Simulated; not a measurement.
# Run report: NbN, single-point calculation (part 1 of 3)

NbN (Fm-3m, 2 atoms in the cell), computed with DFT PBE+U, scalar-relativistic, plane waves, PAW, Ueff = 3 eV on Nb atom 1 d, spin-polarised.

The structure derives from an entry of the Crystallography Open Database. It belongs to a series of runs on one base structure; here: natural orbitals of the symmetric run, filled by rank. Figures and captions count atoms from 1; the log counts them from 0 in places.

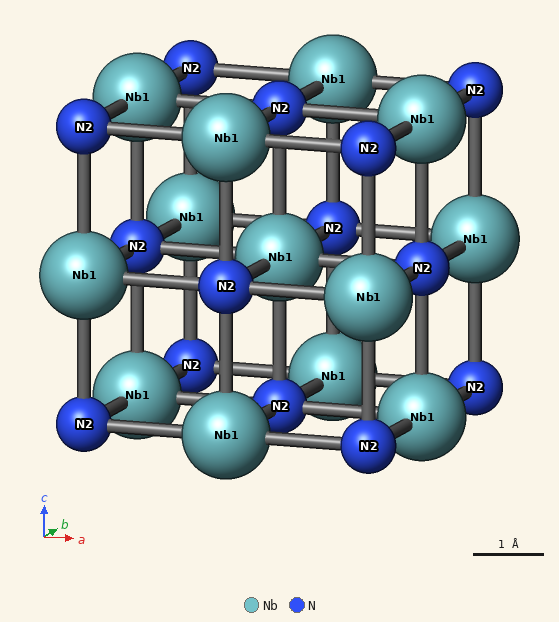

Fig. 1: The input geometry (ball-and-stick view of the cell 4 times as large as that of the calculation, set on its symmetry axes, seen slightly off an axis; atoms are numbered from 1 in the order of the input).

Key numbers

| quantity | value |
| --- | --- |
| outcome | converged |
| space group (tolerance 0.01 Å) | Fm-3m (225) |
| electrons treated | 18 |
| free energy | −4934.6979 eV |
| Fermi energy | 20.703 eV |
| gap on the k-point mesh | none (metallic) |
| net moment of the cell | 0.00 μB |
| integrated absolute moment | 0.02 μB |
| pressure | 9.03 GPa |
| largest force (length of the vector) | under 0.001 eV/Å |
| hardware | 2 threads of Arm Neoverse N1, 98 GiB of memory available, shared host |
| wall time | 11 s (CPU time 21 s) |
| peak memory | 0.29 GiB |

Remarks

The program warns: a screening estimate came out negative during mixing; the typed occupations were not kept; the occupation matrices lower the symmetry. The cell is under a pressure of 9.0 GPa at this level, so it is not at its volume of zero pressure.

Input file
```yaml
crystal:
  lattice:
    - [0.0, 2.19450073, 2.19450073]
    - [2.19450073, 0.0, 2.19450073]
    - [2.19450073, 2.19450073, 0.0]
  atoms:
    - { symbol: Nb, position: [0.5, 0.5, 0.5], spin: 2.0 }
    - { symbol: "N", position: [0.0, 0.0, 0.0] }
basis:
  ecutwfc: 420
  ecutrho_ratio: 4
kpoints:
  mp_grid: { grid: [7, 7, 7] }
hamiltonian:
  xc: pbe
  hubbard:
    sites:
      - { site: 0, l: d, u_eff: 3.0, starting_ns: [{ spin: up, occupation_matrix: s0up }, { spin: down, occupation_matrix: s0down }] }
    occupation_matrices:
      s0up:
        matrix:
          - [0.02, 0.0, 0.0, 0.0, 0.0]
          - [0.0, 0.02, 0.0, 0.0, 0.0]
          - [0.0, 0.0, 0.97, 0.0, 0.0]
          - [0.0, 0.0, 0.0, 0.02, 0.0]
          - [0.0, 0.0, 0.0, 0.0, 0.97]
      s0down:
        matrix:
          - [0.02, 0.0, 0.0, 0.0, 0.0]
          - [0.0, 0.02, 0.0, 0.0, 0.0]
          - [0.0, 0.0, 0.02, 0.0, 0.0]
          - [0.0, 0.0, 0.0, 0.02, 0.0]
          - [0.0, 0.0, 0.0, 0.0, 0.02]
    ns_hold: { iters: 10 }
scf:
  occupations: { method: gaussian, width: 0.05 }
  lower_state_search: "off"
  max_iter: 150
output:
  forces: true
  stress: true
  eigenvalues: true
  populations: true
  hubbard: { sites: [{ site: 0, l: d }] }
  write_density: true
  write_potential: true
  elf: true
  volumetric_format: npy
magnetization:
  spin_polarized: true
```

Launch command:
```bash
dft run input.yaml --threads 2 --pin off --max-ram 3072MiB --backend cpu --events-out ev --progress --plain --runs-dir out
```

Log
```
Warning: crystal.symmetry: narrowed to the stabiliser of the occupation matrices — unitary ops 48 → 16; lowered by the specified shell (site 0, l: d); largest admitted image defect 4.4e-16, smallest excluded 9.5e-1 — at a splitting's scale: the group the occupation matrices' own texture admits
Nb: projections on atomic orbitals take those of the free atom [Ar 3d10] 4s2 4p6 4d4 5s1, of charge +0.00 (hamiltonian.pseudopotentials.projection_atoms); the dataset's partial waves leave at most 4.9e-6 of an orbital's norm unspanned inside its sphere
N: projections on atomic orbitals take those of the free atom [He] 2s2 2p3, of charge +0.00 (hamiltonian.pseudopotentials.projection_atoms); the dataset's partial waves leave at most 9.3e-9 of an orbital's norm unspanned inside its sphere
Engine: dft, aarch64-unknown-linux-gnu
Pseudopotentials: kind: paw
Pseudopotential: Nb, paw, valence charge 13, recommended cutoff 420 eV (normal), Nb.paw
Pseudopotential: N, paw, valence charge 5, recommended cutoff 420 eV (normal), N.paw
Functional definition: PBE
  parameter kappa = 0.804
  parameter beta = 0.06672455060314922
  exchange = pbe_x(kappa = kappa, mu = beta*pi^2/3)
  correlation = pbe_c(beta = beta)
Crystal: 2 atoms, lattice volume = 21.137 Å³
Basis set: ecut = 420 eV, 411 PW (Γ), exchange–correlation on 48×48×48 points (8 copies of the dense FFT grid, shifted against one another)
Bands: 14, of which v1, the nominal top of the filled ones, is band 9 counted from 1 (8 counted from 0)
Symmetry: 16 space group operations
k-points: 40 of 343
Non-local potential: Nb, projectors of the file, l = 0: 3, l = 1: 2, l = 2: 2, l = 3: 1
Non-local potential: N, projectors of the file, l = 0: 2, l = 1: 2, l = 2: 1
PAW form: soft (Blöchl's): semilocal exchange-correlation on the pseudo side does not see the compensation charge
PAW one-centre angular grid: Nb, 590 points (default); XC on 64 Gauss nodes
PAW one-centre angular grid: N, 110 points (default); XC on 64 Gauss nodes
Initial density: superposition of atomic densities (chi_scale 0.1, normalization cell, long waves kept (reshape's long-wave potential 0.00 eV rms))
Starting moments: Σ|m| = 2 μB on 1 of 2 sites
Initial wavefunctions: pseudopotential atomic-orbital guess
Functional: x = pbe(κ = 0.804, μ = 0.2195149727645171), c = pbe(β = 0.06672455060314922)
```
